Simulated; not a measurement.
**Geometry relaxation of Ge**

System: Ge (Fd-3m, 2 atoms in the cell).
Method: DFT r2SCAN, scalar-relativistic, plane waves, PAW, no spin polarisation.

The structure derives from a Materials Project entry. Figures and captions count atoms from 1; the log counts them from 0 in places.

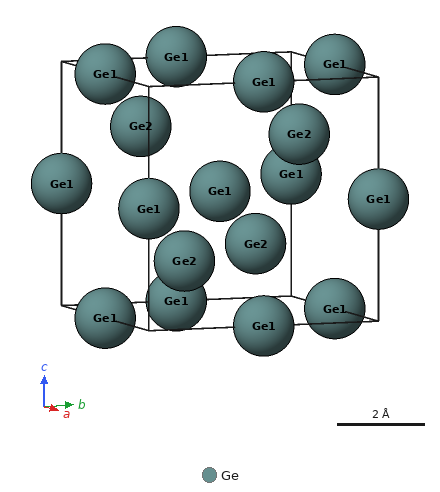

Fig. 1: The starting structure (spheres-only view of the cell 4 times as large as that of the calculation, set on its symmetry axes, seen slightly off an axis; atoms are numbered from 1 in the order of the input).

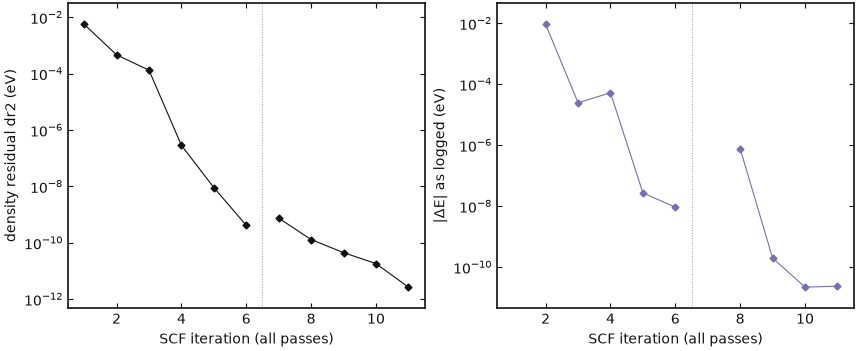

Fig. 2: Convergence of the self-consistent field: density residual dr2 and size of the energy change against the SCF iteration. The dotted lines part the SCF passes of the relaxation: geometry steps, rejected trials and re-solves on a re-selected basis. The passes take 6 and 5 iterations.

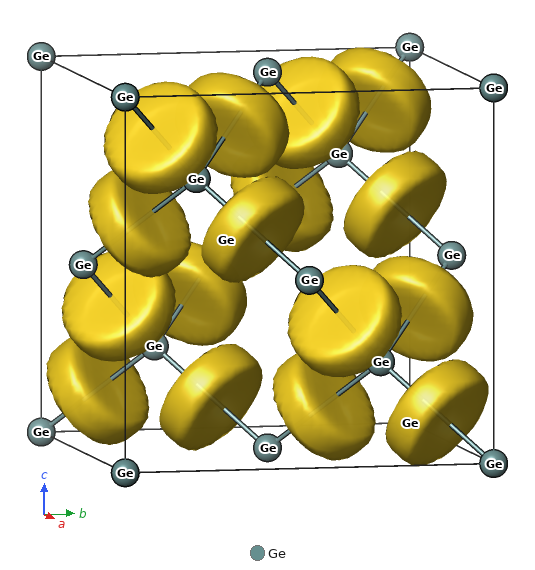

Fig. 3: Isosurface of the ELF at 0.55 (yellow), seen slightly off an axis. Core shells and regions of very low density are left out. Sticks mark near contacts. The outline is the cell set on symmetry axes. Values along some short contacts: In a PAW calculation such maps are meaningful between the atoms, not at the nuclei.

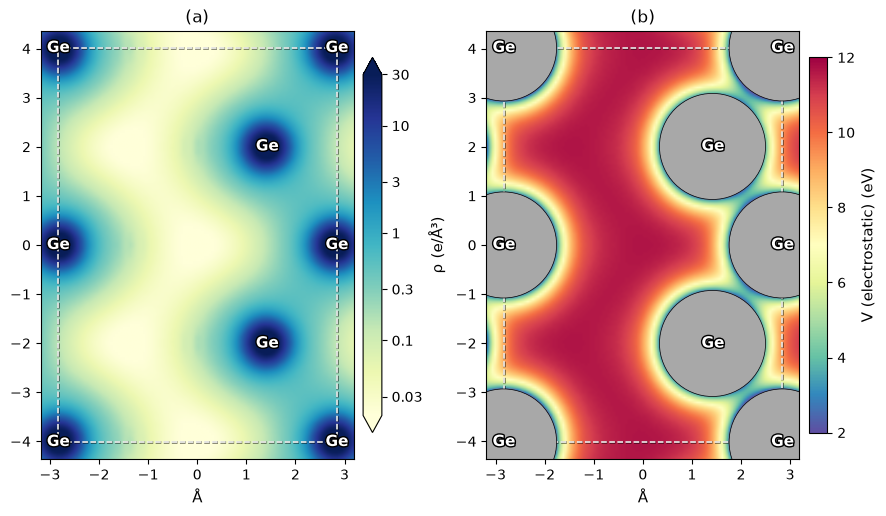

Fig. 4: (a) valence pseudo-density; (b) electrostatic potential energy of an electron on the (101) plane of the conventional cell. Grey discs, where drawn, cover atomic cores. Atoms in the plane: Ge. Ge–Ge (2.46 Å): the density is about 0.51 e/Å³ at the midpoint. Away from the nuclei the density in this plane falls to 0.02 e/Å³ at its lowest. Outside the cores the potential energy rises away from the atoms and is highest about 2.4 Å from the nearest atoms; outside the discs it spans about 9 eV, and its zero is arbitrary.

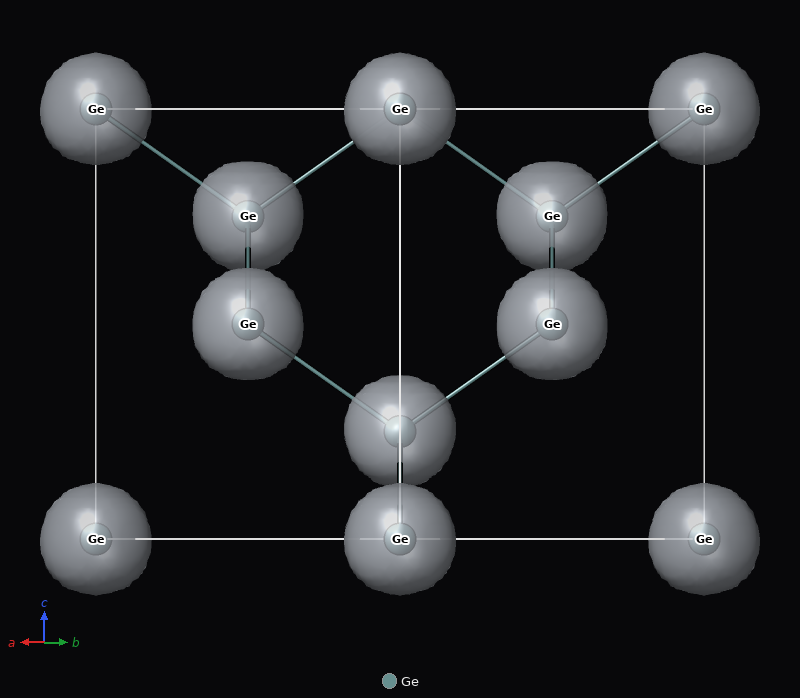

Fig. 5: Isosurface of the valence charge density (pseudo) at 1 e/Å³ (grey), seen along [110]. Sticks mark near contacts. The outline is the cell set on symmetry axes. At this value the density breaks into separate islands; it holds about 70 % of the electrons treated as valence (semicore included). It is pinched off along the Ge–Ge (2.46 Å) contacts. On the grid the lowest density along these lines, outside the cores, is 0.51 e/Å³ (Ge–Ge, 2.46 Å).

The input and output of the run follow.

## Input file
```yaml
crystal:
  lattice:
    - [0.0, 2.8374271074, 2.8374271074]
    - [2.8374271074, 0.0, 2.8374271074]
    - [2.8374271074, 2.8374271074, 0.0]
  atoms:
    - { symbol: Ge, position: [0.5, 0.5, 0.5] }
    - { symbol: Ge, position: [0.75, 0.75, 0.75] }
basis:
  ecutwfc: 500
kpoints:
  mp_grid: { grid: [12, 12, 12] }
hamiltonian:
  xc: r2scan
scf:
  occupations: { method: gaussian, width: 0.02 }
output:
  forces: true
  stress: true
  eigenvalues: true
  write_density: true
  write_potential: true
  elf: true
  volumetric_format: npy
relax:
  adjacent_minimum: "off"
  f_tol: 0.005
  max_steps: 80
  cell: { stress_tol: 0.05 }
```

Command:
```bash
dft run input.yaml --threads 1 --pin off --max-ram 2560MiB --backend cpu --events-out ev --progress --plain --runs-dir out
```

## What the program printed
```
Engine: dft, x86_64-unknown-linux-gnu
Pseudopotentials: kind: paw
Pseudopotential: Ge, paw, valence charge 14, recommended cutoff 500 eV (meta_gga), Ge.paw
Functional definition: r2SCAN
  parameter k0 = 0.174
  parameter k1 = 0.065
  parameter a1 = 4.9479
  exchange = r2scan_x(k0 = k0, k1 = k1, a1 = a1)
  correlation = r2scan_c
Crystal: 2 atoms, lattice volume = 45.688 Å³
Basis set: ecut = 500 eV, 1211 PW (Γ), exchange–correlation on 120×120×120 points (64 copies of the dense FFT grid, shifted against one another)
Bands: 18, of which v1, the nominal top of the filled ones, is band 14 counted from 1 (13 counted from 0)
Symmetry: 48 space group operations
Space group: Fd-3m (ITA 227), of the structure as read, at distance tolerance 3.6e-5 Å
k-points: 72 of 1728
Non-local potential: Ge, projectors of the file, l = 0: 2, l = 1: 2, l = 2: 3, l = 3: 1
PAW form: soft (Blöchl's): semilocal exchange-correlation on the pseudo side does not see the compensation charge
PAW frozen core: Ge, regenerated for the run's functional (the file was generated under x = pbe(κ = 0.804, μ = 0.2195149727645171), c = pbe(β = 0.06672455060314922))
PAW one-centre angular grid: Ge, 590 points (default); XC on 160 Gauss nodes
Initial density: superposition of atomic densities (neutral atoms: chi_scale 0, normalization atom), corrected by the library's trained network
Initial wavefunctions: pseudopotential atomic-orbital guess
Functional: x = r2scan, c = r2scan; τ floored in thin density (d = 2e-4 eV/Å³)
SCF iter   1: F=—  HF=-8605.804185 eV  |F-HF|=—  |Δ(HF+E_count)|=         —  Δρ=6.26e-3  dr2=5.61e-3  dr2_τ=4.37e-3  ethr=1.77e-3  ⟨swp⟩=6.0  Hψ=6032  notcnv=0
preconditioner: auto → none  [insulator: Δε(μ)=0.304 eV  Ē_g=24.398 eV  σ=0.020 eV  W_gap=1.00  n_scr=14 (ndim 8)  ℏωp=29.1 eV  f_vac=0.081  D(μ)=0.00/eV (n_scr^D=0)  ε∞_Penn≈2.4]
SCF iter   2: F=—  HF=-8605.813406 eV  |F-HF|=—  |Δ(HF+E_count)|=   9.22e-3  Δρ=1.38e-3  dr2=4.63e-4  dr2_τ=2.25e-5  ethr=2.01e-5  ⟨swp⟩=2.5  Hψ=3204  notcnv=0
SCF iter   3: F=—  HF=-8605.813431 eV  |F-HF|=—  |Δ(HF+E_count)|=   2.46e-5  Δρ=9.71e-4  dr2=1.32e-4  dr2_τ=1.67e-6  ethr=1.65e-6  ⟨swp⟩=2.0  Hψ=2142  notcnv=0
SCF iter   4: F=—  HF=-8605.813483 eV  |F-HF|=—  |Δ(HF+E_count)|=   5.23e-5  Δρ=3.29e-5  dr2=2.85e-7  dr2_τ=1.76e-8  ethr=4.70e-7  ⟨swp⟩=2.1  Hψ=1502  notcnv=0
SCF iter   5: F=—  HF=-8605.813483 eV  |F-HF|=—  |Δ(HF+E_count)|=   2.69e-8  Δρ=6.53e-6  dr2=8.99e-9  dr2_τ=1.83e-10  ethr=1.02e-9  ⟨swp⟩=2.0  Hψ=2304  notcnv=0
SCF iter   6: F=-8605.813483 eV  HF=-8605.813483 eV  |F-HF|=3.80e-10  |Δ(HF+E_count)|=   9.22e-9  Δρ=1.21e-6  dr2=4.12e-10  dr2_τ=2.44e-11  ethr=3.21e-11  ⟨swp⟩=4.8  Hψ=6296  notcnv=0
SCF 1 converged in 6 iterations: F = -8605.813483 eV  dr2 = 4.12e-10
  greatest PAW one-centre occupation: 0.998 electrons in one spin orbital (limit 2), on the Ge atom at site 1 (counted from 0), in its partial waves of l = 2
relax step   1: F+E_penalty+E_count = -8605.81348321 eV  Δ(F+E_penalty+E_count) = +0.000e0 eV  max|allowed force component| = 2.313e-18 eV/Å  Δτ_max = 0.0000 Å  P = +0.009 GPa  Ω = 45.688 Å³  (6 SCF iters, dr2 threshold 1.00e-7 eV, accepted)
Initial density: handed on by an earlier stage of this run
Initial wavefunctions: pseudopotential atomic-orbital guess (no wavefunctions were taken with the density)
iter 1 solved again at ethr=1.54e-7 eV; its pass at ethr=3.10e-3 eV (dr2=4.31e-5 eV) is discarded
SCF iter   1: F=—  HF=-8605.813482 eV  |F-HF|=—  |Δ(HF+E_count)|=         —  Δρ=1.61e-6  dr2=7.43e-10  dr2_τ=2.25e-11  ethr=1.54e-7  ⟨swp⟩=3.0  Hψ=9147  notcnv=0
eigensolver tolerance schedule: the retry pair's looser diagonalisation over-reported the residual by 58095.58 of it (diagonalisation noise at an unbounded share of the residual, at the tolerance the schedule requests for it); recorded, not acted on — ethr = c·dr2/N_el stays at c = 1.0e-1
preconditioner: auto → none  [insulator: Δε(μ)=0.355 eV  Ē_g=24.250 eV  σ=0.020 eV  W_gap=1.00  n_scr=14 (ndim 8)  ℏωp=29.1 eV  f_vac=0.074  D(μ)=0.00/eV (n_scr^D=0)  ε∞_Penn≈2.4]
SCF iter   2: F=—  HF=-8605.813483 eV  |F-HF|=—  |Δ(HF+E_count)|=   7.54e-7  Δρ=8.93e-7  dr2=1.29e-10  dr2_τ=1.01e-11  ethr=2.65e-12  ⟨swp⟩=3.0  Hψ=3158  notcnv=0
SCF iter   3: F=—  HF=-8605.813483 eV  |F-HF|=—  |Δ(HF+E_count)|=  1.96e-10  Δρ=5.13e-7  dr2=4.43e-11  dr2_τ=1.66e-12  ethr=1.00e-12  ⟨swp⟩=2.0  Hψ=2016  notcnv=0
SCF iter   4: F=—  HF=-8605.813483 eV  |F-HF|=—  |Δ(HF+E_count)|=  2.18e-11  Δρ=2.85e-7  dr2=1.81e-11  dr2_τ=4.51e-13  ethr=1.00e-12  ⟨swp⟩=5.2  Hψ=5726  notcnv=0
SCF iter   5: F=-8605.813483 eV  HF=-8605.813483 eV  |F-HF|=7.28e-12  |Δ(HF+E_count)|=  2.36e-11  Δρ=1.12e-7  dr2=2.64e-12  dr2_τ=1.04e-14  ethr=1.00e-12  ⟨swp⟩=5.0  Hψ=4995  notcnv=0
SCF 2 converged in 5 iterations: F = -8605.813483 eV  dr2 = 2.64e-12
relax step   2: F+E_penalty+E_count = -8605.81348321 eV  Δ(F+E_penalty+E_count) = -9.823e-11 eV  max|allowed force component| = 1.850e-17 eV/Å  Δτ_max = 0.0000 Å  P = +0.009 GPa  Ω = 45.688 Å³  stress off target by 8.77e-3 GPa  SCF on the basis re-selected at this cell (its energy is not comparable with the rows above)  (5 SCF iters)
basis re-selected at this cell: Δ(F+E_penalty+E_count) = -9.823e-11 eV, ΔP = -0.000 GPa vs the last step (what re-selecting the basis moved, of the pressure what is left beyond the Pulay correction that the steps carried, after the strain that the cell walked since its last selection, with what the two solves' SCF thresholds leave and, on support functions, any second-order correction that the steps lacked; it is no measure of the basis error at this ecutwfc). This SCF's stress stands 8.77e-3 GPa from its target on what of the cell is left free (relax.cell.stress_tol is 5.00e-2 GPa) and its largest allowed force component is 1.85e-17 eV/Å (relax.f_tol is 5.00e-3 eV/Å): within both
SCF converged after 5 iterations
Free energy (F): -8605.813483 eV
Harris-Foulkes:  -8605.813483 eV  (|F-HF|=7.28e-12)
Internal energy: -8605.813483 eV  (E = F + TS)
E sigma→0 (E₀):  -8605.813483 eV
Fermi energy:    8.436473 eV
--- Per-component energies (eV) ---
  E_band       = -320.612719
  E_kinetic    = 221.953625
  E_local      = -4957.001454  (includes V_loc(G=0)·N_el)
  E_nonlocal   = 839.938463
  E_hartree    = 2176.930738
  E_xc         = -138.187141
  E_vxc        = -135.794398  (∫ρ·V_xc dr)
  E_paw        = -4068.207487  (= ΣΔE_a)
  E_vpaw       = -651.200142  (= ΣTr[D̂ρ^β])
  E_aug_tail   = 0.000037  (compensation charges beyond the density's cutoff)
  E_vtau       = 7.629528  (kinetic-family band-sum trace: ∫τ·v_τ [+ j·A + Jᵃ·Aᵃ] dr)
  E_ewald      = -2679.068733
  E_core_change = -2.171532  (= ΣΔE_core)
  E_smearing   = -0.000000  (= −TS)
  E_closure    = 0.000000  (closes the sum)
  Σ components = -8605.813483   (vs F -8605.813483, Δ=0.00e0)
--- Forces (eV/Å), atoms counted from 1 ---
  atom   1  Ge     0.00000000     0.00000000    -0.00000000
  atom   2  Ge     0.00000000    -0.00000000     0.00000000
  max |Σ_I F_I| component: 1.20e-16 eV/Å
--- Stress (GPa, compression-positive) ---
        0.008766      -0.000000       0.000000
        0.000000       0.008766      -0.000000
        0.000000      -0.000000       0.008766
  P = ⅓ Tr σ = 0.0088 GPa (0.088 kbar)
--- Band table (eV; the first three rows and the last of 72) ---
  k-point 0: bands = ["-17.1456", "-17.1456", "-17.1456", "-17.1068", "-17.1068", "-16.8916", "-16.8916", "-16.8916", "-16.8735", "-16.8735", "-4.9706", "8.2582", "8.2582", "8.2582", "8.6135", "10.9808", "10.9808", "10.9808"]
  k-point 1: bands = ["-17.1500", "-17.1500", "-17.1445", "-17.1009", "-17.1009", "-16.8974", "-16.8974", "-16.8930", "-16.8686", "-16.8686", "-4.8822", "6.7767", "8.0855", "8.0855", "9.4698", "11.2124", "11.2124", "11.4238"]
  k-point 2: bands = ["-17.1577", "-17.1577", "-17.1412", "-17.0889", "-17.0889", "-16.9071", "-16.9071", "-16.8968", "-16.8610", "-16.8610", "-4.6203", "5.0635", "7.7161", "7.7161", "9.4666", "11.7030", "11.7030", "12.7481"]
  k-point 71: bands = ["-17.1944", "-17.1944", "-17.0483", "-17.0483", "-16.9959", "-16.9959", "-16.9628", "-16.9628", "-16.8217", "-16.8217", "-0.8172", "-0.8172", "4.2490", "4.2490", "12.9221", "12.9221", "13.3163", "13.3163"]
--- Relaxed structure (1 steps of the walk, 1 accepted, 1 SCFs on fresh bases) ---
  F+E_penalty+E_count = -8605.81348321 eV   max|allowed force component| = 1.850e-17 eV/Å   (the final SCF, on the basis selected at the relaxed cell)
  cell:  # Å, volume = 45.6882 Å³
    - [0.0, 2.8374271074, 2.8374271074]
    - [2.8374271074, 0.0, 2.8374271074]
    - [2.8374271074, 2.8374271074, 0.0]
  atoms:
    - { symbol: Ge, position: [0.5, 0.5, 0.5] }
    - { symbol: Ge, position: [0.75, 0.75, 0.75] }
```

## Trajectory as extended XYZ (Å, eV, eV/Å), 2 frames, from step=1 to step=2
```
2
Lattice="0.0000 2.8374 2.8374 2.8374 0.0000 2.8374 2.8374 2.8374 0.0000" Properties=species:S:1:pos:R:3:forces:R:3 step=1 energy=-8605.81348 pressure_GPa=0.01
Ge    2.8374    2.8374    2.8374    0.0000   0.0000   0.0000
Ge    4.2561    4.2561    4.2561    0.0000   0.0000   0.0000
2
Lattice="0.0000 2.8374 2.8374 2.8374 0.0000 2.8374 2.8374 2.8374 0.0000" Properties=species:S:1:pos:R:3:forces:R:3 step=2 energy=-8605.81348 pressure_GPa=0.01
Ge    2.8374    2.8374    2.8374    0.0000   0.0000   0.0000
Ge    4.2561    4.2561    4.2561    0.0000   0.0000   0.0000
```

## Results in brief

- outcome: converged
- space group (tolerance 0.01 Å): Fd-3m (227)
- electrons treated: 28
- free energy: −8605.8135 eV
- Fermi energy: 8.436 eV
- gap on the k-point mesh: 0.36 eV
- pressure: 0.01 GPa
- final volume: 45.69 Å³
- largest force (length of the vector) at the end: under 0.001 eV/Å
- final cell: a = 4.013 Å, b = 4.013 Å, c = 4.013 Å, α = 60.00°, β = 60.00°, γ = 60.00°
- hardware: 1 thread of Intel Xeon @ 2.50GHz (Skylake/Cascade Lake), 64 GiB of memory available, shared host
- wall time: 19 s
- peak memory: 0.53 GiB
